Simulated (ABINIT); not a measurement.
Run report: WB, geometry relaxation (part 1 of 4)

System: WB (Cmcm, 4 atoms in the cell).
Method: Kohn-Sham DFT of a periodic cell, PBE with D3, JTH PAW PBE v2.0, no spin polarisation (ABINIT 10.8.3).

The structure derives from a Materials Project entry.

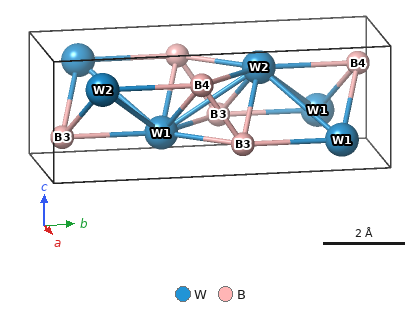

Fig. 1: The input geometry (ball-and-stick view of the cell 2 times as large as that of the calculation, set on its symmetry axes, seen slightly off an axis; atoms are numbered from 1 in the order of the input). An atom can appear more than once, as a periodic image.

Results in brief:

```json
{"quantity": "outcome", "value": "converged"}
{"quantity": "space group (tolerance 0.01 Å)", "value": "Cmcm (63)"}
{"quantity": "electrons treated", "value": "34"}
{"quantity": "free energy", "value": "−3915.7254 eV"}
{"quantity": "Fermi energy", "value": "11.246 eV"}
{"quantity": "gap on the k-point mesh", "value": "none (metallic)"}
{"quantity": "pressure", "value": "0.01 GPa"}
{"quantity": "final volume", "value": "41.22 Å³"}
{"quantity": "largest force (length of the vector) at the end", "value": "0.001 eV/Å"}
{"quantity": "final cell", "value": "a = 4.519 Å, b = 4.519 Å, c = 3.077 Å, α = 90.00°, β = 90.00°, γ = 139.00°"}
{"quantity": "hardware", "value": "1 thread of Arm Neoverse V2, 24 GiB of memory available, shared host"}
{"quantity": "wall time", "value": "5.9 min"}
{"quantity": "peak memory", "value": "0.16 GiB"}
```

Notes:

Spin–orbit coupling is left out, which matters for W.

Input:
```
# Pseudopotentials
pp_dirpath "./"
pseudos "W.GGA_PBE-JTH.xml, B.GGA_PBE-JTH.xml"

# Structure
acell 3*1.0
rprim
     2.9874794822    -8.0145470981     0.0000000000
     2.9874794822     8.0145470981     0.0000000000
     0.0000000000     0.0000000000     5.8489414061
ntypat 2
znucl 74 5
natom 4
typat 1 1 2 2
xred
     0.1446147700     0.8553852300     0.2500000000
     0.8553852300     0.1446147700     0.7500000000
     0.4389781600     0.5610218400     0.2500000000
     0.5610218400     0.4389781600     0.7500000000
chkprim 0
chksymtnons 0
tolsym 1.0e-6

# Plane-wave basis
ecut 435.382180 eV
pawecutdg 32.0
pawxcdev 0
pawovlp -1

# k points
kptopt 1
ngkpt 7 7 7
nshiftk 1
shiftk 0.0 0.0 0.0

# Exchange and correlation
ixc 11
vdw_xc 6

# Bands and occupations
nband 21
occopt 3
tsmear 0.05 eV

# SCF cycle
nstep 100
tolvrs 1.0e-9

# Output
iomode 3
prtwf 0
prtden 0
prteig 0
prtebands 0
enunit 2

# Relaxation
ionmov 22
ntime 60
tolmxf 0.0002
optcell 2
dilatmx 1.08
ecutsm 0.5
```

Launch command:
```bash
abinit run.abi > log 2>&1
```

Output:
```
.Version 10.8.3 of ABINIT
 Symmetries : space group Cm c m (# 63); Bravais oC (1-face-center ortho.)
================================================================================
 Values of the parameters that define the memory need of the present run
     intxc =       0    ionmov =      22      iscf =      17    lmnmax =      18
     lnmax =       6     mgfft =      36  mpssoang =       3    mqgrid =    3001
     natom =       4  nloc_mem =       2    nspden =       1   nspinor =       1
    nsppol =       1      nsym =       8    n1xccc =       1    ntypat =       2
    occopt =       3   xclevel =       2
       mpw =        1098          nfft =       31104          nkpt =          64
 PAW method is used; the additional fine FFT grid is defined by:
   mgfftf=        48    nfftf =     82944
================================================================================
================================================================================

--------------------------------------------------------------------------------
------------- Echo of variables that govern the present computation ------------
--------------------------------------------------------------------------------
 -outvars: echo values of preprocessed input variables --------
            acell      1.0000000000E+00  1.0000000000E+00  1.0000000000E+00 Bohr
              amu      1.83850000E+02  1.08110000E+01
          chkprim           0
      chksymtnons           0
          dilatmx      1.08000000E+00
             ecut      1.60000000E+01 Hartree
           ecutsm      5.00000000E-01 Hartree
           enunit           2
           ionmov          22
                       outvar_i_n : Printing only first  50 k-points.
              ixc          11
                       outvar_i_n : Printing only first  50 k-points.
         kptrlatt        7    0    0      0    7    0      0    0    7
          kptrlen      4.09425898E+01
            natom           4
            nband          21
            ngfft          36      36      24
          ngfftdg          48      48      36
             nkpt          64
            nstep         100
             nsym           8
            ntime          60
           ntypat           2
                       prtocc : prtvol=0, do not print more k-points.
           occopt           3
          optcell           2
        pawecutdg      3.20000000E+01 Hartree
          pawovlp     -1.0000000000E+00
         pawxcdev           0
           prtden           0
        prtebands           0
           prteig           0
            prtwf           0
            rprim      2.9874794822E+00 -8.0145470981E+00  0.0000000000E+00
                       2.9874794822E+00  8.0145470981E+00  0.0000000000E+00
                       0.0000000000E+00  0.0000000000E+00  5.8489414061E+00
          spgroup          63
           tolmxf      2.00000000E-04
           tolsym      1.00000000E-06
           tolvrs      1.00000000E-09
           tsmear      1.83746611E-03 Hartree
            typat      1  1  2  2
           useylm           1
           vdw_xc           6
                       outvars : Printing only first  50 k-points.
           xangst      1.5809060589E+00  3.0144597408E+00  7.7378162448E-01
                       1.5809060589E+00 -3.0144597408E+00  2.3213448734E+00
                       1.5809060589E+00  5.1760136454E-01  7.7378162448E-01
                       1.5809060589E+00 -5.1760136454E-01  2.3213448734E+00
            xcart      2.9874794822E+00  5.6965033276E+00  1.4622353515E+00
                       2.9874794822E+00 -5.6965033276E+00  4.3867060546E+00
                       2.9874794822E+00  9.7812482139E-01  1.4622353515E+00
                       2.9874794822E+00 -9.7812482139E-01  4.3867060546E+00
             xred      1.4461477000E-01  8.5538523000E-01  2.5000000000E-01
                       8.5538523000E-01  1.4461477000E-01  7.5000000000E-01
                       4.3897816000E-01  5.6102184000E-01  2.5000000000E-01
                       5.6102184000E-01  4.3897816000E-01  7.5000000000E-01
            znucl       74.00000    5.00000

================================================================================

 chkinp: Checking input parameters for consistency.

================================================================================
== DATASET  1 ==================================================================

--- !DatasetInfo
iteration_state: {dtset: 1, }
dimensions: {natom: 4, nkpt: 64, mband: 21, nsppol: 1, nspinor: 1, nspden: 1, mpw: 1098, }
cutoff_energies: {ecut:  16.0, pawecutdg:  32.0, }
electrons: {nelect:   3.40000000E+01, charge:   0.00000000E+00, occopt:   3.00000000E+00, tsmear:   1.83746611E-03, }
meta: {optdriver: 0, ionmov: 22, optcell: 2, iscf: 17, paral_kgb: 0, }
...

 Exchange-correlation functional for the present dataset will be:
  GGA: Perdew-Burke-Ernzerhof functional - ixc=11
  J.P.Perdew, K.Burke, M.Ernzerhof, PRL 77, 3865 (1996)

 Real(R)+Recip(G) space primitive vectors, cartesian coordinates (Bohr,Bohr^-1):
 R(1)=  2.9874795 -8.0145471  0.0000000  G(1)=  0.1673652 -0.0623866  0.0000000
 R(2)=  2.9874795  8.0145471  0.0000000  G(2)=  0.1673652  0.0623866  0.0000000
 R(3)=  0.0000000  0.0000000  5.8489414  G(3)=  0.0000000  0.0000000  0.1709711
 Unit cell volume ucvol=  2.8008586E+02 bohr^3
 Angles (23,13,12)=  9.00000000E+01  9.00000000E+01  1.39113404E+02 degrees

 Coarse grid specifications (used for wave-functions):

 getcut: wavevector=  0.0000  0.0000  0.0000  ngfft=  36  36  24
         ecut(hartree)=     18.662   => boxcut(ratio)=   2.11001

 Fine grid specifications (used for densities):

 getcut: wavevector=  0.0000  0.0000  0.0000  ngfft=  48  48  36
         ecut(hartree)=     37.325   => boxcut(ratio)=   2.04063

--- Pseudopotential description ------------------------------------------------
- pspini: atom type   1  psp file is ./W.GGA_PBE-JTH.xml
 Pseudopotential format is: paw10
 basis_size (lnmax)=  6 (lmn_size= 18), orbitals=   0   0   1   1   2   2
 Spheres core radius: rc_sph= 2.41188978
 Shapefunction is BESSEL type: shapef(r,l)=aa(1,l)*jl(q(1,l)*r)+aa(2,l)*jl(q(2,l)*r)
 Radius for shape functions =  2.10354610
 Compensation charge density is not taken into account in XC energy/potential

- pspini: atom type   2  psp file is ./B.GGA_PBE-JTH.xml
 Pseudopotential format is: paw10
 basis_size (lnmax)=  4 (lmn_size=  8), orbitals=   0   0   1   1
 Spheres core radius: rc_sph= 1.70616958
 Shapefunction is SIN type: shapef(r)=[sin(pi*r/rshp)/(pi*r/rshp)]**2
 Radius for shape functions =  1.40269776
 Compensation charge density is not taken into account in XC energy/potential

   3.48620339E+03                                ecore*ucvol(ha*bohr**3)
--------------------------------------------------------------------------------

================================================================================

=== [ionmov=22] Limited-memory Broyden-Fletcher-Goldfarb-Shanno method
================================================================================

--- Iteration: ( 1/60) Internal Cycle: (1/1)
--------------------------------------------------------------------------------

---SELF-CONSISTENT-FIELD CONVERGENCE--------------------------------------------

--- !BeginCycle
iteration_state: {dtset: 1, itime: 1, icycle: 1, }
solver: {iscf: 17, nstep: 100, nline: 4, wfoptalg: 10, }
tolerances: {tolvrs: 1.00E-09, }
...

     iter   Etot(hartree)      deltaE(h)  residm     nres2
 ETOT  1  -140.30898728210    -1.403E+02 8.930E+00 9.185E+00
 ETOT  2  -143.91471262216    -3.606E+00 5.403E-02 5.312E+00
 ETOT  3  -143.90110383727     1.361E-02 4.419E-02 9.721E-01
 ETOT  4  -143.89988110982     1.223E-03 6.029E-03 8.704E-02
 ETOT  5  -143.90007170955    -1.906E-04 2.428E-03 1.045E-02
 ETOT  6  -143.90008270983    -1.100E-05 1.204E-03 9.643E-04
 ETOT  7  -143.90008630914    -3.599E-06 8.200E-04 3.634E-05
 ETOT  8  -143.90008659639    -2.873E-07 4.667E-04 2.656E-06
 ETOT  9  -143.90008660976    -1.337E-08 1.881E-04 9.481E-08
 ETOT 10  -143.90008660986    -1.014E-10 1.591E-04 8.770E-09
 ETOT 11  -143.90008660987    -1.259E-11 6.997E-05 4.440E-10

 At SCF step   11       nres2   =  4.44E-10 < tolvrs=  1.00E-09 =>converged.

 Cartesian components of stress tensor (hartree/bohr^3)
  sigma(1 1)=  3.83539057E-05  sigma(3 2)=  0.00000000E+00
  sigma(2 2)=  7.86835077E-05  sigma(3 1)=  0.00000000E+00
  sigma(3 3)=  1.23054744E-04  sigma(2 1)=  0.00000000E+00

--- !ResultsGS
iteration_state: {dtset: 1, itime: 1, icycle: 1, }
comment   : Summary of ground state results
lattice_vectors:
- [  2.9874795,  -8.0145471,   0.0000000, ]
- [  2.9874795,   8.0145471,   0.0000000, ]
- [  0.0000000,   0.0000000,   5.8489414, ]
lattice_lengths: [   8.55324,    8.55324,    5.84894, ]
lattice_angles: [ 90.000,  90.000, 139.113, ] # degrees, (23, 13, 12)
lattice_volume:   2.8008586E+02
convergence: {deltae: -1.259E-11, res2:  4.440E-10, residm:  6.997E-05, diffor: null, }
etotal    :  -1.43900087E+02
entropy   :   0.00000000E+00
fermie    :   4.09739029E-01
cartesian_stress_tensor: # hartree/bohr^3
- [  3.83539057E-05,   0.00000000E+00,   0.00000000E+00, ]
- [  0.00000000E+00,   7.86835077E-05,   0.00000000E+00, ]
- [  0.00000000E+00,   0.00000000E+00,   1.23054744E-04, ]
pressure_GPa:  -2.3546E+00
xred      :
- [  1.4461E-01,   8.5539E-01,   2.5000E-01,  W]
- [  8.5539E-01,   1.4461E-01,   7.5000E-01,  W]
- [  4.3898E-01,   5.6102E-01,   2.5000E-01,  B]
- [  5.6102E-01,   4.3898E-01,   7.5000E-01,  B]
cartesian_forces: # hartree/bohr
- [ -3.28578298E-19,  -4.27698162E-03,  -4.31591757E-29, ]
- [  3.28578298E-19,   4.27698162E-03,   6.04228459E-29, ]
- [ -1.20916419E-20,   3.07373997E-05,  -1.07897939E-29, ]
- [  1.20916419E-20,  -3.07373997E-05,  -6.47387635E-30, ]
force_length_stats: {min:   3.07373997E-05, max:   4.27698162E-03, mean:   2.15385951E-03, }
...

 Integrated electronic density in atomic spheres:
 ------------------------------------------------
 Atom  Sphere_radius  Integrated_density
    1        2.41189         11.86223102
    2        2.41189         11.86223102
    3        1.70617          1.86468142
    4        1.70617          1.86468142

---OUTPUT-----------------------------------------------------------------------

 Cartesian coordinates (xcart) [bohr]
  2.98747948220000E+00  5.69650332760820E+00  1.46223535152500E+00
  2.98747948220000E+00 -5.69650332760820E+00  4.38670605457500E+00
  2.98747948220000E+00  9.78124821385445E-01  1.46223535152500E+00
  2.98747948220000E+00 -9.78124821385445E-01  4.38670605457500E+00
 Reduced coordinates (xred)
  1.44614770000000E-01  8.55385230000000E-01  2.50000000000000E-01
  8.55385230000000E-01  1.44614770000000E-01  7.50000000000000E-01
  4.38978160000000E-01  5.61021840000000E-01  2.50000000000000E-01
  5.61021840000000E-01  4.38978160000000E-01  7.50000000000000E-01
 Cartesian forces (fcart) [Ha/bohr]; max,rms= 4.27698E-03 1.74612E-03 (free atoms)
 -3.28578298148489E-19 -4.27698161657589E-03 -4.31591756770640E-29
  3.28578298148489E-19  4.27698161657589E-03  6.04228459478896E-29
 -1.20916418717946E-20  3.07373997039624E-05 -1.07897939192660E-29
  1.20916418717946E-20 -3.07373997039624E-05 -6.47387635155960E-30
 Gradient of E wrt nuclear positions in reduced coordinates (gred)
 -3.42780706037554E-02  3.42780706037554E-02  2.52435489670724E-28
  3.42780706037554E-02 -3.42780706037554E-02 -3.53409685539013E-28
  2.46346337600532E-04 -2.46346337600532E-04  6.31088724176809E-29
 -2.46346337600532E-04  2.46346337600532E-04  3.78653234506086E-29
 Scale of Primitive Cell (acell) [bohr]
  1.00000000000000E+00  1.00000000000000E+00  1.00000000000000E+00
 Real space primitive translations (rprimd) [bohr]
  2.98747948220000E+00 -8.01454709810000E+00  0.00000000000000E+00
  2.98747948220000E+00  8.01454709810000E+00  0.00000000000000E+00
  0.00000000000000E+00  0.00000000000000E+00  5.84894140610000E+00
 Unitary Cell Volume (ucvol) [Bohr^3]=  2.80085859219885E+02
 Angles (23,13,12)= [degrees]
  9.00000000000000E+01  9.00000000000000E+01  1.39113404020006E+02
 Lengths [Bohr]
  8.55324493068152E+00  8.55324493068152E+00  5.84894140610000E+00
 Stress tensor in cartesian coordinates (strten) [Ha/bohr^3]
  3.83539057276228E-05  0.00000000000000E+00  0.00000000000000E+00
  0.00000000000000E+00  7.86835077483325E-05  0.00000000000000E+00
  0.00000000000000E+00  0.00000000000000E+00  1.23054743885978E-04
 Total energy (etotal) [Ha]= -1.43900086609874E+02

--- Iteration: ( 2/60) Internal Cycle: (1/1)
--------------------------------------------------------------------------------

---SELF-CONSISTENT-FIELD CONVERGENCE--------------------------------------------

--- !BeginCycle
iteration_state: {dtset: 1, itime: 2, icycle: 1, }
solver: {iscf: 17, nstep: 100, nline: 4, wfoptalg: 10, }
tolerances: {tolvrs: 1.00E-09, }
...

     iter   Etot(hartree)      deltaE(h)  residm     nres2
 ETOT  1  -143.89882869684    -1.439E+02 2.096E+05 2.948E-01
 ETOT  2  -143.90068305572    -1.854E-03 7.212E+00 6.276E-02
 ETOT  3  -143.90017013811     5.129E-04 1.068E+01 6.965E-03
 ETOT  4  -143.90023074013    -6.060E-05 3.180E-01 4.518E-04
 ETOT  5  -143.90023197874    -1.239E-06 4.069E+00 8.157E-05
 ETOT  6  -143.90023204426    -6.552E-08 2.483E-02 7.014E-06
 ETOT  7  -143.90023205851    -1.425E-08 8.975E-01 8.549E-07
 ETOT  8  -143.90023205410     4.413E-09 5.684E-03 2.941E-08
 ETOT  9  -143.90023205530    -1.199E-09 7.464E-02 1.939E-08
 ETOT 10  -143.90023205529     8.725E-12 5.744E-04 5.003E-09
 ETOT 11  -143.90023205527     1.597E-11 4.039E-03 1.590E-11

 At SCF step   11       nres2   =  1.59E-11 < tolvrs=  1.00E-09 =>converged.

 Cartesian components of stress tensor (hartree/bohr^3)
  sigma(1 1)= -2.51116454E-05  sigma(3 2)=  0.00000000E+00
  sigma(2 2)= -2.47552620E-06  sigma(3 1)=  0.00000000E+00
  sigma(3 3)=  2.01432083E-05  sigma(2 1)=  0.00000000E+00

--- !ResultsGS
iteration_state: {dtset: 1, itime: 2, icycle: 1, }
comment   : Summary of ground state results
lattice_vectors:
- [  2.9840420,  -7.9956287,   0.0000000, ]
- [  2.9840420,   7.9956287,   0.0000000, ]
- [  0.0000000,   0.0000000,   5.8273492, ]
lattice_lengths: [   8.53432,    8.53432,    5.82735, ]
lattice_angles: [ 90.000,  90.000, 139.068, ] # degrees, (23, 13, 12)
lattice_volume:   2.7807286E+02
convergence: {deltae:  1.597E-11, res2:  1.590E-11, residm:  4.039E-03, diffor: null, }
etotal    :  -1.43900232E+02
entropy   :   0.00000000E+00
fermie    :   4.13495068E-01
cartesian_stress_tensor: # hartree/bohr^3
- [ -2.51116454E-05,   0.00000000E+00,   0.00000000E+00, ]
- [  0.00000000E+00,  -2.47552620E-06,   0.00000000E+00, ]
- [  0.00000000E+00,   0.00000000E+00,   2.01432083E-05, ]
pressure_GPa:   7.3003E-02
xred      :
- [  1.4571E-01,   8.5429E-01,   2.5000E-01,  W]
- [  8.5429E-01,   1.4571E-01,   7.5000E-01,  W]
- [  4.3897E-01,   5.6103E-01,   2.5000E-01,  B]
- [  5.6103E-01,   4.3897E-01,   7.5000E-01,  B]
cartesian_forces: # hartree/bohr
- [ -2.48352248E-19,   1.69780645E-03,  -6.98520395E-29, ]
- [ -4.23144806E-20,  -1.69780645E-03,   6.87690622E-29, ]
- [  1.05604487E-19,  -5.09111106E-04,   2.70744339E-30, ]
- [  1.85062242E-19,   5.09111106E-04,  -1.62446604E-30, ]
force_length_stats: {min:   5.09111106E-04, max:   1.69780645E-03, mean:   1.10345878E-03, }
...

 Integrated electronic density in atomic spheres:
 ------------------------------------------------
 Atom  Sphere_radius  Integrated_density
    1        2.41189         11.87627194
    2        2.41189         11.87627194
    3        1.70617          1.86987557
    4        1.70617          1.86987557

---OUTPUT-----------------------------------------------------------------------
```
